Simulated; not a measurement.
Single-point calculation, with input and output: SnS2

The run: single-point calculation of SnS2 (P-3m1, 3 atoms in the cell). Method and program: DFT, PBEsol, plane waves, PAW, no spin polarisation.

The structure derives from an entry of the Crystallography Open Database. The geometry comes from this level: r2scan-rvv10. It belongs to a series of runs on one base structure; here: scf.occupations = methfessel_paxton 0.001.

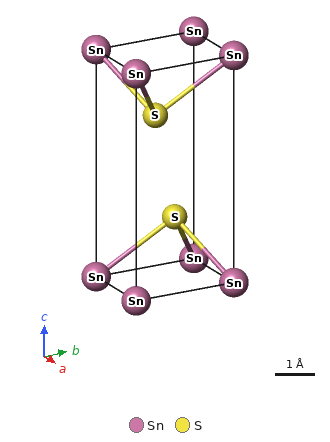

Figure 1. The input geometry (ball-and-stick view of the cell of the calculation, seen slightly off an axis). An atom can appear more than once, as a periodic image. Near neighbours in the periodic cell (some may lie outside the picture): Sn has 6 S at 2.57 Å; S has 3 Sn at 2.57 Å.

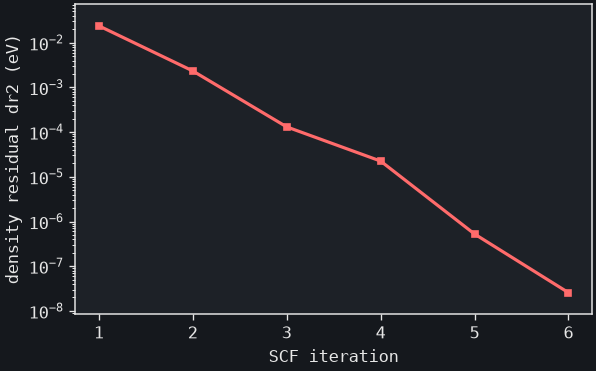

Figure 2. Convergence of the self-consistent field: density residual dr2 against the SCF iteration. The residual falls at every step.

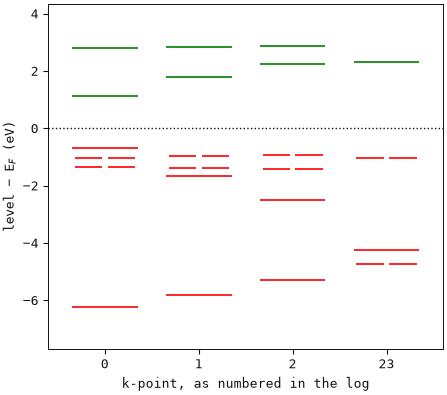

Figure 3. Kohn–Sham levels near the Fermi level (dotted) at the few k-points that the log prints; levels within 0.02 eV of each other stand side by side. Among these points the highest filled and lowest empty levels are 1.84 eV apart; the gap on the full mesh, 1.40 eV, has an edge at a point that isn't printed.

The input that produced these results follows, with the program's output.

### Input file
```yaml
crystal:
  lattice:
    - [3.6607574624, 0.0, 0.0]
    - [-1.8303787312, 3.1703089595, 0.0]
    - [0.0, 0.0, 5.9618049176]
  atoms:
    - { symbol: Sn, position: [0.0, 0.0, 0.0] }
    - { symbol: S, position: [0.3333333333, 0.6666666667, 0.2455903383] }
    - { symbol: S, position: [0.6666666667, 0.3333333333, 0.7544096617] }
kpoints:
  mp_grid: { grid: [6, 6, 4] }
hamiltonian:
  xc: pbesol
scf:
  occupations: { method: methfessel_paxton, width: 0.001 }
  n_extra_bands: 4
output:
  forces: true
  stress: true
  eigenvalues: true
```

Launched with:
```bash
dft run input.yaml --threads 4 --pin off --max-ram 3686MiB --backend cpu --events-out ev --progress --plain --runs-dir out
```

### Log
```
scf.n_extra_bands = 4 over 13 filled bands (N_el = 26.0): the run solves 17 bands
Engine: dft, aarch64-unknown-linux-gnu
Pseudopotentials: kind: paw
Pseudopotential: Sn, paw, valence charge 14, recommended cutoff 420 eV (normal), Sn.paw
Pseudopotential: S, paw, valence charge 6, recommended cutoff 420 eV (normal), S.paw
Functional definition: PBEsol
  exchange = pbesol_x
  correlation = pbesol_c
Crystal: 3 atoms, lattice volume = 69.191 Å³
Basis set: ecut = 420 eV, 1327 PW (Γ), exchange–correlation on 50×50×80 points (8 copies of the dense FFT grid, shifted against one another)
Bands: 17, of which v1, the nominal top of the filled ones, is band 13 counted from 1 (12 counted from 0)
Symmetry: 12 space group operations
Space group: P-3m1 (ITA 164), of the structure as read, at distance tolerance 4.1e-5 Å
k-points: 24 of 144
Non-local potential: Sn, projectors of the file, l = 0: 2, l = 1: 2, l = 2: 2, l = 3: 2
Non-local potential: S, projectors of the file, l = 0: 2, l = 1: 2, l = 2: 2
PAW form: soft (Blöchl's): semilocal exchange-correlation on the pseudo side does not see the compensation charge
PAW frozen core: Sn, regenerated for the run's functional, and the local potential with it (the file was generated under x = pbe(κ = 0.804, μ = 0.2195149727645171), c = pbe(β = 0.06672455060314922))
PAW frozen core: S, regenerated for the run's functional, and the local potential with it (the file was generated under x = pbe(κ = 0.804, μ = 0.2195149727645171), c = pbe(β = 0.06672455060314922))
PAW one-centre angular grid: Sn, 590 points (default); XC on 64 Gauss nodes
PAW one-centre angular grid: S, 110 points (default); XC on 64 Gauss nodes
Initial density: superposition of atomic densities (neutral atoms: chi_scale 0, normalization atom), corrected by the library's trained network
Initial wavefunctions: pseudopotential atomic-orbital guess
Functional: x = pbesol(κ = 0.804, μ = 0.12345679012345678), c = pbesol(β = 0.046)
SCF iter   1: F=—  HF=-7720.833245 eV  |F-HF|=—  |Δ(HF+E_count)|=         —  Δρ=4.63e-3  dr2=2.39e-2  ethr=1.77e-3  ⟨swp⟩=6.5  Hψ=2439  notcnv=0
preconditioner: auto → Resta (q_TF=auto, 2.318 Å⁻¹)  ε∞=3.0  [insulator: Δε(μ)=1.358 eV  Ē_g=15.965 eV  σ=0.001 eV  W_gap=1.00  n_scr=22 (ndim 8)  ℏωp=22.8 eV  f_vac=0.027  D(μ)=0.00/eV (n_scr^D=0)  ε∞_Penn≈3.0]
SCF iter   2: F=—  HF=-7720.825696 eV  |F-HF|=—  |Δ(HF+E_count)|=   7.55e-3  S|Δr|=    0.00e0  Δρ=1.73e-3  dr2=2.34e-3  ethr=9.17e-5  ⟨swp⟩=2.7  Hψ=797  notcnv=0
SCF iter   3: F=—  HF=-7720.825184 eV  |F-HF|=—  |Δ(HF+E_count)|=   5.12e-4  S|Δr|=    0.00e0  Δρ=4.67e-4  dr2=1.31e-4  ethr=9.00e-6  ⟨swp⟩=2.1  Hψ=818  notcnv=0
SCF iter   4: F=—  HF=-7720.825213 eV  |F-HF|=—  |Δ(HF+E_count)|=   2.87e-5  S|Δr|=    0.00e0  Δρ=1.83e-4  dr2=2.25e-5  ethr=5.02e-7  ⟨swp⟩=3.0  Hψ=816  notcnv=0
SCF iter   5: F=—  HF=-7720.825252 eV  |F-HF|=—  |Δ(HF+E_count)|=   3.95e-5  S|Δr|=    0.00e0  Δρ=2.69e-5  dr2=5.25e-7  ethr=8.64e-8  ⟨swp⟩=2.1  Hψ=635  notcnv=0
SCF iter   6: F=-7720.825253 eV  HF=-7720.825253 eV  |F-HF|=6.97e-8  |Δ(HF+E_count)|=   1.00e-6  S|Δr|=    0.00e0  Δρ=5.72e-6  dr2=2.56e-8  ethr=3.85e-10  ⟨swp⟩=6.0  Hψ=2040  notcnv=0
SCF 1 converged in 6 iterations: F = -7720.825253 eV  dr2 = 2.56e-8
  greatest PAW one-centre occupation: 0.994 electrons in one spin orbital (limit 2), on the Sn atom at site 0 (counted from 0), in its partial waves of l = 2
SCF converged after 6 iterations
Stability not checked: this state was not tested for a lower state beside it, because cold or Methfessel-Paxton smearing, or corrected tetrahedra, fill the levels in a way that the test cannot read (fill_not_monotonic; see scf.lower_state_search)
Free energy (F): -7720.825253 eV
Harris-Foulkes:  -7720.825253 eV  (|F-HF|=6.97e-8)
Internal energy: -7720.825253 eV  (E = F + TS)
E sigma→0 (E₀):  -7720.825253 eV
Fermi energy:    6.864598 eV
Step filling:    the computed levels leave a gap of 1.4032 eV = 1403.2 smearing widths at the electron count; against every level under it full and every level over it empty, smearing changes F+E_penalty+E_count by +0.00e0 meV and its σ→0 estimate by +0.00e0 meV
--- Per-component energies (eV) ---
  E_band       = -126.677655
  E_kinetic    = 400.592181
  E_local      = -1636.565406  (includes V_loc(G=0)·N_el)
  E_nonlocal   = 29.114754
  E_hartree    = 861.880557
  E_xc         = -569.393948
  E_vxc        = -269.429980  (∫ρ·V_xc dr)
  E_paw        = -5239.564689  (= ΣΔE_a)
  E_vpaw       = -374.150958  (= ΣTr[D̂ρ^β])
  E_aug_tail   = 0.000002  (compensation charges beyond the density's cutoff)
  E_ewald      = -1567.297443
  E_core_change = 0.408738  (= ΣΔE_core)
  E_smearing   = -0.000000  (= −TS)
  E_closure    = -0.000000  (closes the sum)
  Σ components = -7720.825253   (vs F -7720.825253, Δ=0.00e0)
--- Forces (eV/Å), atoms counted from 1 ---
  atom   1  Sn     0.00000000    -0.00000000     0.00000000
  atom   2  S      0.00000000     0.00000000     0.05463374
  atom   3  S     -0.00000000    -0.00000000    -0.05463374
  max |Σ_I F_I| component: 1.39e-17 eV/Å
--- Stress (GPa, compression-positive) ---
       -0.042169       0.000000       0.000000
        0.000000      -0.042169       0.000000
        0.000000       0.000000       0.545890
  P = ⅓ Tr σ = 0.1539 GPa (1.539 kbar)
--- Band table (eV; the first three rows and the last of 24) ---
  k-point 0: bands = ["-14.6763", "-14.6763", "-14.6328", "-14.6053", "-14.6053", "-7.5893", "-5.5319", "0.6192", "5.5270", "5.5270", "5.8297", "5.8297", "6.1630", "8.0017", "9.6763", "11.4893", "11.4893"]
  k-point 1: bands = ["-14.6763", "-14.6763", "-14.6327", "-14.6053", "-14.6053", "-7.5219", "-5.6886", "1.0402", "5.2075", "5.4863", "5.4863", "5.8922", "5.8922", "8.6708", "9.7132", "11.3737", "11.3737"]
  k-point 2: bands = ["-14.6763", "-14.6763", "-14.6326", "-14.6053", "-14.6053", "-7.4445", "-5.8497", "1.5883", "4.3501", "5.4553", "5.4553", "5.9452", "5.9452", "9.1189", "9.7429", "11.2645", "11.2645"]
  k-point 23: bands = ["-14.7005", "-14.7005", "-14.6040", "-14.6040", "-14.5808", "-5.0857", "-5.0857", "-0.9779", "2.1380", "2.1380", "2.6294", "5.8218", "5.8218", "9.1702", "11.5213", "11.5213", "13.2300"]
```

### Key numbers

- outcome: converged
- space group (tolerance 0.01 Å): P-3m1 (164)
- electrons treated: 26
- free energy: −7720.8253 eV
- Fermi energy: 6.865 eV
- gap on the k-point mesh: 1.40 eV
- pressure: 0.15 GPa
- largest force (length of the vector): 0.055 eV/Å
- hardware: 4 threads of Arm Neoverse V1, 112 GiB of memory available, shared host
- wall time: 1.4 s (CPU time 3.5 s)
- peak memory: 0.33 GiB

### Notes

Settings chosen away from the usual ones: scf.occupations = methfessel_paxton 0.001.
